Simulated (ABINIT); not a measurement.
**Single-point calculation, with input and output: MgO**

System: MgO (2 atoms in the cell).
Method: Kohn-Sham DFT of a periodic cell, PBE, JTH PAW PBE v2.0, no spin polarisation (ABINIT 10.8.3).

The structure derives from a Materials Project entry. The geometry was changed: biaxial strain of 2 %.

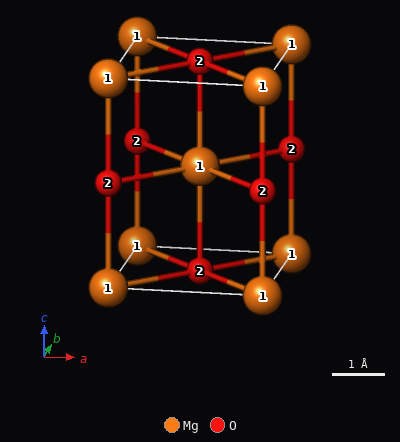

*The input geometry (ball-and-stick view of the cell 2 times as large as that of the calculation, set on its symmetry axes, seen slightly off an axis; atoms are numbered from 1 in the order of the input). An atom can appear more than once, as a periodic image.*

**Summary**

| quantity | value |
| --- | --- |
| outcome | converged |
| space group (tolerance 0.01 Å) | I4/mmm (139) |
| electrons treated | 16 |
| free energy | −2172.6703 eV |
| Fermi energy | 7.612 eV |
| gap on the k-point mesh | 4.46 eV |
| pressure | 0.69 GPa |
| largest force (length of the vector) | under 0.001 eV/Å |
| hardware | 1 thread of Arm Neoverse V2, 24 GiB of memory available, shared host |
| wall time | 28 s |
| peak memory | 0.11 GiB |

**Input**
```
# Pseudopotentials
pp_dirpath "./"
pseudos "Mg.GGA_PBE-JTH.xml, O.GGA_PBE-JTH.xml"

# Structure
acell 5.6605058475 5.6605058475 5.7162702849
rprim
     0.0000000000     0.7140728392     0.7000714109
     0.7140728392     0.0000000000     0.7000714109
     0.7071067812     0.7071067812     0.0000000000
ntypat 2
znucl 12 8
natom 2
typat 1 2
xred
     0.0000000000     0.0000000000     0.0000000000
     0.5000000000     0.5000000000     0.5000000000
chkprim 0
chksymtnons 0
tolsym 1.0e-6

# Plane-wave basis
ecut 23.0
pawecutdg 45.0
pawxcdev 0

# k points
kptopt 1
ngkpt 11 11 11
nshiftk 1
shiftk 0.0 0.0 0.0

# Exchange and correlation
ixc 11

# Bands and occupations
nband 12
occopt 3
tsmear 0.00183747

# SCF cycle
nstep 100
tolvrs 1.0e-9

# Output
iomode 3
prtwf 0
prteig 0
prtebands 0
enunit 1
prtden 1
prtvha 1
prtvclmb 1
prtpot 1
```

Run as:
```bash
abinit run.abi > log 2>&1
```

**What the program printed**
```
.Version 10.8.3 of ABINIT
 Symmetries : space group I4/m m m (#139); Bravais tI (body-center tetrag.)
================================================================================
 Values of the parameters that define the memory need of the present run
     intxc =       0    ionmov =       0      iscf =      17    lmnmax =       8
     lnmax =       4     mgfft =      27  mpssoang =       2    mqgrid =    3001
     natom =       2  nloc_mem =       2    nspden =       1   nspinor =       1
    nsppol =       1      nsym =      16    n1xccc =       1    ntypat =       2
    occopt =       3   xclevel =       2
       mpw =         692          nfft =       19683          nkpt =         126
 PAW method is used; the additional fine FFT grid is defined by:
   mgfftf=        36    nfftf =     46656
================================================================================
================================================================================

--------------------------------------------------------------------------------
------------- Echo of variables that govern the present computation ------------
--------------------------------------------------------------------------------
 -outvars: echo values of preprocessed input variables --------
            acell      5.6605058475E+00  5.6605058475E+00  5.7162702849E+00 Bohr
              amu      2.43050000E+01  1.59994000E+01
          chkprim           0
      chksymtnons           0
             ecut      2.30000000E+01 Hartree
           enunit           1
                       outvar_i_n : Printing only first  50 k-points.
              ixc          11
                       outvar_i_n : Printing only first  50 k-points.
         kptrlatt       11    0    0      0   11    0      0    0   11
          kptrlen      6.22655643E+01
            natom           2
            nband          12
            ngfft          27      27      27
          ngfftdg          36      36      36
             nkpt         126
            nstep         100
             nsym          16
           ntypat           2
                       prtocc : prtvol=0, do not print more k-points.
           occopt           3
        pawecutdg      4.50000000E+01 Hartree
         pawxcdev           0
        prtebands           0
           prteig           0
           prtpot           1
         prtvclmb           1
           prtvha           1
            prtwf           0
            rprim      0.0000000000E+00  7.1407283920E-01  7.0007141090E-01
                       7.1407283920E-01  0.0000000000E+00  7.0007141090E-01
                       7.0710678120E-01  7.0710678120E-01  0.0000000000E+00
          spgroup         139
           tolsym      1.00000000E-06
           tolvrs      1.00000000E-09
           tsmear      1.83747000E-03 Hartree
            typat      1  2
           useylm           1
                       outvars : Printing only first  50 k-points.
           xangst      0.0000000000E+00  0.0000000000E+00  0.0000000000E+00
                       2.1389414192E+00  2.1389414192E+00  2.0970013912E+00
            xcart      0.0000000000E+00  0.0000000000E+00  0.0000000000E+00
                       4.0420134817E+00  4.0420134817E+00  3.9627583151E+00
             xred      0.0000000000E+00  0.0000000000E+00  0.0000000000E+00
                       5.0000000000E-01  5.0000000000E-01  5.0000000000E-01
            znucl       12.00000    8.00000

================================================================================

 chkinp: Checking input parameters for consistency.

================================================================================
== DATASET  1 ==================================================================

--- !DatasetInfo
iteration_state: {dtset: 1, }
dimensions: {natom: 2, nkpt: 126, mband: 12, nsppol: 1, nspinor: 1, nspden: 1, mpw: 692, }
cutoff_energies: {ecut:  23.0, pawecutdg:  45.0, }
electrons: {nelect:   1.60000000E+01, charge:   0.00000000E+00, occopt:   3.00000000E+00, tsmear:   1.83747000E-03, }
meta: {optdriver: 0, ionmov: 0, optcell: 0, iscf: 17, paral_kgb: 0, }
...

 Exchange-correlation functional for the present dataset will be:
  GGA: Perdew-Burke-Ernzerhof functional - ixc=11
  J.P.Perdew, K.Burke, M.Ernzerhof, PRL 77, 3865 (1996)

 Real(R)+Recip(G) space primitive vectors, cartesian coordinates (Bohr,Bohr^-1):
 R(1)=  0.0000000  4.0420135  3.9627583  G(1)= -0.1237007  0.1237007  0.1261747
 R(2)=  4.0420135  0.0000000  3.9627583  G(2)=  0.1237007 -0.1237007  0.1261747
 R(3)=  4.0420135  4.0420135  0.0000000  G(3)=  0.1237007  0.1237007 -0.1261747
 Unit cell volume ucvol=  1.2948608E+02 bohr^3
 Angles (23,13,12)=  5.96735766E+01  5.96735766E+01  6.06528468E+01 degrees

 Coarse grid specifications (used for wave-functions):

 getcut: wavevector=  0.0000  0.0000  0.0000  ngfft=  27  27  27
         ecut(hartree)=     23.000   => boxcut(ratio)=   2.11008

 Fine grid specifications (used for densities):

 getcut: wavevector=  0.0000  0.0000  0.0000  ngfft=  36  36  36
         ecut(hartree)=     45.000   => boxcut(ratio)=   2.08554

--- Pseudopotential description ------------------------------------------------
- pspini: atom type   1  psp file is ./Mg.GGA_PBE-JTH.xml
 Pseudopotential format is: paw10
 basis_size (lnmax)=  4 (lmn_size=  8), orbitals=   0   0   1   1
 Spheres core radius: rc_sph= 1.90157919
 Shapefunction is SIN type: shapef(r)=[sin(pi*r/rshp)/(pi*r/rshp)]**2
 Radius for shape functions =  1.70710089
 Compensation charge density is not taken into account in XC energy/potential

- pspini: atom type   2  psp file is ./O.GGA_PBE-JTH.xml
 Pseudopotential format is: paw10
 basis_size (lnmax)=  4 (lmn_size=  8), orbitals=   0   0   1   1
 Spheres core radius: rc_sph= 1.41465230
 Shapefunction is SIN type: shapef(r)=[sin(pi*r/rshp)/(pi*r/rshp)]**2
 Radius for shape functions =  1.20231231
 Compensation charge density is not taken into account in XC energy/potential

   2.59069307E+02                                ecore*ucvol(ha*bohr**3)
--------------------------------------------------------------------------------

================================================================================

--- !BeginCycle
iteration_state: {dtset: 1, }
solver: {iscf: 17, nstep: 100, nline: 4, wfoptalg: 10, }
tolerances: {tolvrs: 1.00E-09, }
...

     iter   Etot(hartree)      deltaE(h)  residm     nres2
 ETOT  1  -78.075625653281    -7.808E+01 1.372E+01 1.321E+01
 ETOT  2  -79.854611739331    -1.779E+00 2.469E-02 3.732E+00
 ETOT  3  -79.844531763186     1.008E-02 2.081E-02 9.806E-01
 ETOT  4  -79.844043391568     4.884E-04 3.725E-02 2.096E-02
 ETOT  5  -79.844156413946    -1.130E-04 9.175E-03 3.331E-03
 ETOT  6  -79.844162467253    -6.053E-06 4.318E-04 9.220E-04
 ETOT  7  -79.844159390445     3.077E-06 8.127E-04 4.046E-05
 ETOT  8  -79.844159373139     1.731E-08 7.230E-04 8.917E-06
 ETOT  9  -79.844159385346    -1.221E-08 4.833E-04 1.514E-06
 ETOT 10  -79.844159383563     1.783E-09 7.103E-04 5.079E-08
 ETOT 11  -79.844159383528     3.433E-11 1.606E-04 7.293E-09
 ETOT 12  -79.844159383527     8.242E-13 7.014E-05 4.228E-10

 At SCF step   12       nres2   =  4.23E-10 < tolvrs=  1.00E-09 =>converged.

 Cartesian components of stress tensor (hartree/bohr^3)
  sigma(1 1)=  1.87406442E-05  sigma(3 2)= -4.05378680E-13
  sigma(2 2)=  1.87406442E-05  sigma(3 1)= -4.05379133E-13
  sigma(3 3)= -1.07427248E-04  sigma(2 1)=  7.94867468E-13

--- !ResultsGS
iteration_state: {dtset: 1, }
comment   : Summary of ground state results
lattice_vectors:
- [  0.0000000,   4.0420135,   3.9627583, ]
- [  4.0420135,   0.0000000,   3.9627583, ]
- [  4.0420135,   4.0420135,   0.0000000, ]
lattice_lengths: [   5.66051,    5.66051,    5.71627, ]
lattice_angles: [ 59.674,  59.674,  60.653, ] # degrees, (23, 13, 12)
lattice_volume:   1.2948608E+02
convergence: {deltae:  8.242E-13, res2:  4.228E-10, residm:  7.014E-05, diffor: null, }
etotal    :  -7.98441594E+01
entropy   :   0.00000000E+00
fermie    :   2.79748424E-01
cartesian_stress_tensor: # hartree/bohr^3
- [  1.87406442E-05,   7.94867468E-13,  -4.05379133E-13, ]
- [  7.94867468E-13,   1.87406442E-05,  -4.05378680E-13, ]
- [ -4.05379133E-13,  -4.05378680E-13,  -1.07427248E-04, ]
pressure_GPa:   6.8596E-01
xred      :
- [  0.0000E+00,   0.0000E+00,   0.0000E+00, Mg]
- [  5.0000E-01,   5.0000E-01,   5.0000E-01,  O]
cartesian_forces: # hartree/bohr
- [ -0.00000000E+00,  -0.00000000E+00,  -0.00000000E+00, ]
- [ -0.00000000E+00,  -0.00000000E+00,  -0.00000000E+00, ]
force_length_stats: {min:   0.00000000E+00, max:   0.00000000E+00, mean:   0.00000000E+00, }
...

 Integrated electronic density in atomic spheres:
 ------------------------------------------------
 Atom  Sphere_radius  Integrated_density
    1        1.90158          8.27204864
    2        1.41465          4.58267618

================================================================================

 ----iterations are completed or convergence reached----

 Mean square residual over all n,k,spin=   11.706E-08; max=  70.142E-06
 reduced coordinates (array xred) for    2 atoms
       0.000000000000      0.000000000000      0.000000000000
       0.500000000000      0.500000000000      0.500000000000
 rms dE/dt=  0.0000E+00; max dE/dt=  0.0000E+00; dE/dt below (all hartree)
    1       0.000000000000      0.000000000000      0.000000000000
    2       0.000000000000      0.000000000000      0.000000000000

 cartesian coordinates (angstrom) at end:
    1      0.00000000000000     0.00000000000000     0.00000000000000
    2      2.13894141924243     2.13894141924243     2.09700139122721

 cartesian forces (hartree/bohr) at end:
    1     -0.00000000000000    -0.00000000000000    -0.00000000000000
    2     -0.00000000000000    -0.00000000000000    -0.00000000000000
 frms,max,avg= 0.0000000E+00 0.0000000E+00   0.000E+00  0.000E+00  0.000E+00 h/b

 cartesian forces (eV/Angstrom) at end:
    1     -0.00000000000000    -0.00000000000000    -0.00000000000000
    2     -0.00000000000000    -0.00000000000000    -0.00000000000000
 frms,max,avg= 0.0000000E+00 0.0000000E+00   0.000E+00  0.000E+00  0.000E+00 e/A
 length scales=  5.660505847500  5.660505847500  5.716270284900 bohr
              =  2.995410694648  2.995410694648  3.024919964079 angstroms
 Fermi (or HOMO) energy (eV) =   7.61234   Average Vxc (eV)= -10.67366
 Eigenvalues (   eV  ) for nkpt= 126  k points:
 kpt#   1, nband= 12, wtk=  0.00075, kpt=  0.0000  0.0000  0.0000 (reduced coord)
 -67.10885  -33.83725  -33.83725  -33.82510  -11.88660    5.20087    5.24691    5.24691
   9.70404   20.82467   20.82467   21.02965
 prteigrs : prtvol=0 or 1, do not print more k-points.

--- !EnergyTerms
iteration_state     : {dtset: 1, }
comment             : Components of total free energy in Hartree
kinetic             :  1.12666110659943E+01
hartree             :  1.47836415453931E+01
xc                  : -4.26139911482012E+00
Ewald energy        : -4.69576306959218E+01
psp_core            :  2.00075019172101E+00
local_psp           : -4.86124898199942E+01
PAW spherical_terms : -8.06364050783111E+00
internal            : -7.98441573354588E+01
'-kT*entropy'       :  1.25327346604707E-15
total_energy        : -7.98441573354588E+01
total_energy_eV     : -2.17267020474005E+03
...

--- !EnergyTermsDC
iteration_state     : {dtset: 1, }
comment             : '"Double-counting" decomposition of free energy'
band_energy         : -1.24542814428271E+01
Ewald energy        : -4.69576306959218E+01
psp_core            :  2.00075019172101E+00
xc_dc               : -1.35114346264649E+01
PAW spherical_terms : -8.92156281003469E+00
internal            : -7.98441593835274E+01
'-kT*entropy'       :  1.25327346604707E-15
total_energy_dc     : -7.98441593835274E+01
total_energy_dc_eV  : -2.17267026047083E+03
...

--- !EnergyTermsWithPAWCore
iteration_state     : {dtset: 1, }
comment             : 'Components of total free energy, including PAW core contributions'
Total energy        : -2.75715759494229E+02
Total energy DC     : -2.75715761542298E+02
Total energy (eV)   : -7.50260802570148E+03
Total energy DC (eV): -7.50260808143226E+03
...

 Cartesian components of stress tensor (hartree/bohr^3)
  sigma(1 1)=  1.87406442E-05  sigma(3 2)= -4.05378680E-13
  sigma(2 2)=  1.87406442E-05  sigma(3 1)= -4.05379133E-13
  sigma(3 3)= -1.07427248E-04  sigma(2 1)=  7.94867468E-13

-Cartesian components of stress tensor (GPa)         [Pressure=  6.8596E-01 GPa]
- sigma(1 1)=  5.51368788E-01  sigma(3 2)= -1.19266525E-08
- sigma(2 2)=  5.51368788E-01  sigma(3 1)= -1.19266659E-08
- sigma(3 3)= -3.16061875E+00  sigma(2 1)=  2.33858083E-08

== END DATASET(S) ==============================================================
================================================================================

 -outvars: echo values of variables after computation  --------
            acell      5.6605058475E+00  5.6605058475E+00  5.7162702849E+00 Bohr
           etotal     -7.9844159384E+01
            fcart     -0.0000000000E+00 -0.0000000000E+00 -0.0000000000E+00
                      -0.0000000000E+00 -0.0000000000E+00 -0.0000000000E+00
            rprim      0.0000000000E+00  7.1407283920E-01  7.0007141090E-01
                       7.1407283920E-01  0.0000000000E+00  7.0007141090E-01
                       7.0710678120E-01  7.0710678120E-01  0.0000000000E+00
           strten      1.8740644197E-05  1.8740644197E-05 -1.0742724767E-04
                      -4.0537868008E-13 -4.0537913279E-13  7.9486746817E-13
           xangst      0.0000000000E+00  0.0000000000E+00  0.0000000000E+00
                       2.1389414192E+00  2.1389414192E+00  2.0970013912E+00
             xred      0.0000000000E+00  0.0000000000E+00  0.0000000000E+00
                       5.0000000000E-01  5.0000000000E-01  5.0000000000E-01
 Calculation completed.
```
